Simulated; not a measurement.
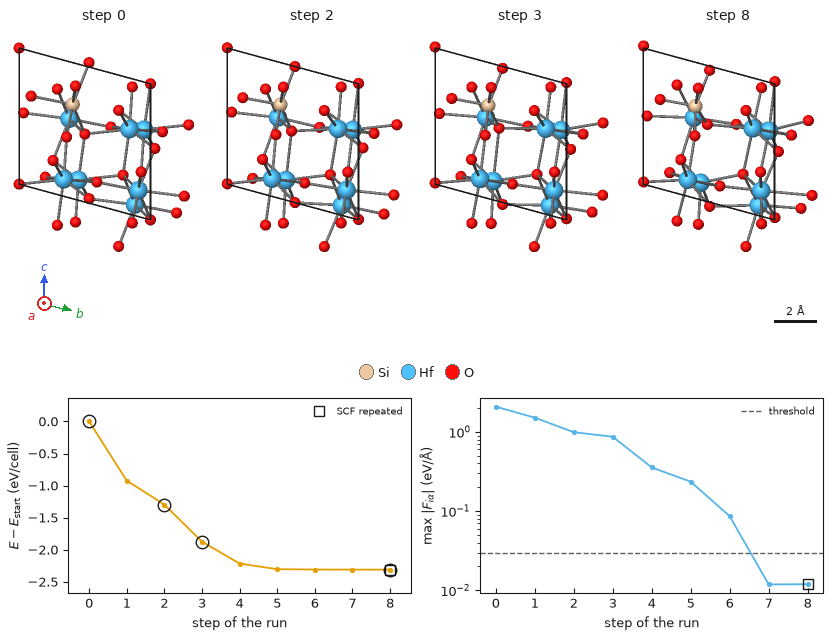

Frames of a relaxation of a defect cell of composition Hf7SiO16, marked on the history of the run. Style: ball-and-stick. Shown: the cell of the calculation (origin shifted), along the a axis.

These are results of an electronic-structure code, DFT PBEsol, scalar-relativistic, plane waves, PAW, not measurements.

The input:
```yaml
crystal:
  lattice:
    - [-4.2172844662, 0.0, -5.1949677708]
    - [5.0956762483, 5.1770571954, -0.0019235202]
    - [5.0956762483, -5.1770571954, -0.0019235202]
  atoms:
    - { symbol: Si, position: [0.2918204177, 0.013006495, 0.555960659] }
    - { symbol: Hf, position: [0.2918204177, 0.513006495, 0.055960659] }
    - { symbol: Hf, position: [0.2081795823, 0.444039341, 0.486993505] }
    - { symbol: Hf, position: [0.2081795823, 0.944039341, 0.986993505] }
    - { symbol: Hf, position: [0.7081795823, 0.486993505, 0.944039341] }
    - { symbol: Hf, position: [0.7081795823, 0.986993505, 0.444039341] }
    - { symbol: Hf, position: [0.7918204177, 0.055960659, 0.013006495] }
    - { symbol: Hf, position: [0.7918204177, 0.555960659, 0.513006495] }
    - { symbol: O, position: [0.0200069734, 0.1044791359, 0.362662482] }
    - { symbol: O, position: [0.0200069734, 0.6044791359, 0.862662482] }
    - { symbol: O, position: [0.4799930266, 0.137337518, 0.8955208641] }
    - { symbol: O, position: [0.4799930266, 0.637337518, 0.3955208641] }
    - { symbol: O, position: [0.9799930266, 0.3955208641, 0.137337518] }
    - { symbol: O, position: [0.9799930266, 0.8955208641, 0.637337518] }
    - { symbol: O, position: [0.5200069734, 0.362662482, 0.6044791359] }
    - { symbol: O, position: [0.5200069734, 0.862662482, 0.1044791359] }
    - { symbol: O, position: [0.6591221479, 0.0338494335, 0.6965076059] }
    - { symbol: O, position: [0.6591221479, 0.5338494335, 0.1965076059] }
    - { symbol: O, position: [0.8408778521, 0.8034923941, 0.9661505665] }
    - { symbol: O, position: [0.8408778521, 0.3034923941, 0.4661505665] }
    - { symbol: O, position: [0.3408778521, 0.4661505665, 0.8034923941] }
    - { symbol: O, position: [0.3408778521, 0.9661505665, 0.3034923941] }
    - { symbol: O, position: [0.1591221479, 0.6965076059, 0.5338494335] }
    - { symbol: O, position: [0.1591221479, 0.1965076059, 0.0338494335] }
  host:
    lattice:
      - [5.0956762483, 0.0, -0.0019235202]
      - [0.0, 5.1770571954, 0.0]
      - [-0.8783917821, 0.0, 5.1968912911]
    atoms:
      - { symbol: Hf, position: [0.2771467363, 0.457045836, 0.7081795823] }
      - { symbol: Hf, position: [0.7228532637, 0.957045836, 0.7918204177] }
      - { symbol: Hf, position: [0.7228532637, 0.542954164, 0.2918204177] }
      - { symbol: Hf, position: [0.2771467363, 0.042954164, 0.2081795823] }
      - { symbol: O, position: [0.4471346445, 0.7418166539, 0.9799930266] }
      - { symbol: O, position: [0.5528653555, 0.2418166539, 0.5200069734] }
      - { symbol: O, position: [0.5528653555, 0.2581833461, 0.0200069734] }
      - { symbol: O, position: [0.4471346445, 0.7581833461, 0.4799930266] }
      - { symbol: O, position: [0.0712348915, 0.3373418277, 0.3408778521] }
      - { symbol: O, position: [0.9287651085, 0.8373418277, 0.1591221479] }
      - { symbol: O, position: [0.9287651085, 0.6626581723, 0.6591221479] }
      - { symbol: O, position: [0.0712348915, 0.1626581723, 0.8408778521] }
basis:
  ecutwfc: 420
  xc_grid: 2
kpoints:
  mp_grid: { grid: [2, 2, 2], shift: [0.5, 0.5, 0.5] }
hamiltonian:
  xc: pbesol
scf:
  occupations: { method: gaussian, width: 0.02 }
output:
  forces: true
  stress: false
  eigenvalues: true
  charged_corrections: { defect_position: [0.29182042, 0.01300649, 0.55596066] }
relax:
  adjacent_minimum: "off"
  f_tol: 0.03
  max_steps: 40
```

Launched with:
```bash
dft run input.yaml --threads 8 --pin off --max-ram 16384MiB --backend cpu --events-out ev --progress --plain --runs-dir out
```

What happens along the run?

Answer. Over 7 accepted moves (8 points after the start) the energy falls by 2.309 eV per cell of the calculation. The largest force component goes from 2.1 to 0.012 eV/Å. 1 step only repeated the SCF at the same geometry. O9 moves most: 0.51 Å roughly along [1 0 1]. Largest moves by element: O 0.51 Å, Si 0.26 Å, Hf 0.16 Å. The cell doesn't change. Near-neighbour distances that change, for instance: Si1–O14 2.228 → 2.900 Å, Hf7–O9 2.231 → 2.850 Å, Hf3–O23 2.049 → 2.395 Å, Si1–O17 2.134 → 1.803 Å. Bond angles that change, for instance: O9–Si1–O11 116.2° → 95.6°, Si1–O9–Hf6 108.1° → 128.2°, Si1–O23–Hf8 109.0° → 125.6°. From step 0 to 2: O11 moves most (0.21 Å), energy −1.295 eV per cell of the calculation. From step 2 to 3: O14 moves most (0.20 Å), energy −0.578 eV per cell of the calculation. From step 3 to 8: O14 moves most (0.29 Å), energy −0.436 eV per cell of the calculation.

```tsv
step	E − E(0), meV/atom	largest force component, eV/Å	note
0	0.00	2.0828	
1	-38.42	1.5106	
2	-53.97	0.9909	
3	-78.07	0.8680	
4	-92.27	0.3558	
5	-95.93	0.2351	
6	-96.16	0.0860	
7	-96.22	0.0119	
8	-96.22	0.0120	same geometry, SCF repeated
```

Limits of the set-up: the periodic images lie only 6.7 Å apart, so the values are limited by the cell's size.

Timing: the PBEsol relaxation behind this (24 atoms in its input) took 52 s of wall time on 8 threads of Arm Neoverse V1, with a peak memory of 1.2 GiB. The machine was shared, so the time is rough. The program was a development build.
